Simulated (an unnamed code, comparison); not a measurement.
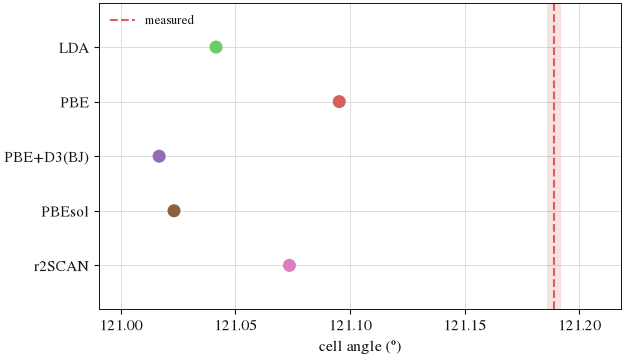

Calculation (unnamed code): density functional and related methods for the ideal system with static nuclei, beside a published experiment.

- measurement temperature: 300 K

**Figure.** Cell angle beta by several levels of theory beside the measured value for Ga₂S₃ (monoclinic alpha'-Ga2S3), space group Cc (No. 9). The band shows the stated uncertainty of the measurement.

The measurement: powder XRD, LeBail refinement; slowly cooled 2NaCl-Ga2S3 melt, NaCl dissolved in water.

Settings: LDA: 420 eV, k mesh 6×6×6, own relaxed cell; PBE: 420 eV, k mesh 6×6×6, own relaxed cell; PBE+D3(BJ): 420 eV, k mesh 6×6×6, own relaxed cell; PBEsol: 420 eV, k mesh 6×6×6, own relaxed cell; r2SCAN: 500 eV, k mesh 6×6×6, own relaxed cell.

The measured value is 121.189 ± 0.003 °. About equally near: PBE; r2SCAN. From nearest to farthest: PBE 121.1 (−0.1); r2SCAN 121.1 (−0.1); LDA 121.0 (−0.1); PBEsol 121.0 (−0.2); PBE+D3(BJ) 121.0 (−0.2) (values in °). All levels lie below the measurement.

Caveats: about the measurement: Ga2S3 recovered from slowly cooled 2NaCl-Ga2S3 melt after dissolving NaCl in water; LeBail fit; about the measurement and the calculation: same monoclinic angle in the same Cc setting; measured at 300 K, computed with static nuclei.

Run times: 7 of the runs behind this (unnamed code; inputs of 10 atoms) needed 3.9 s to 2.9 min of wall time each (median 70 s), on 8 threads of various AMD EPYC, Arm Neoverse and Intel Xeon processors. For example: PBEsol single point, 3.9 s; r2SCAN cell relaxation, 2.9 min. This isn't a like-for-like benchmark. The hosts were shared, and the unnamed code was a development build.
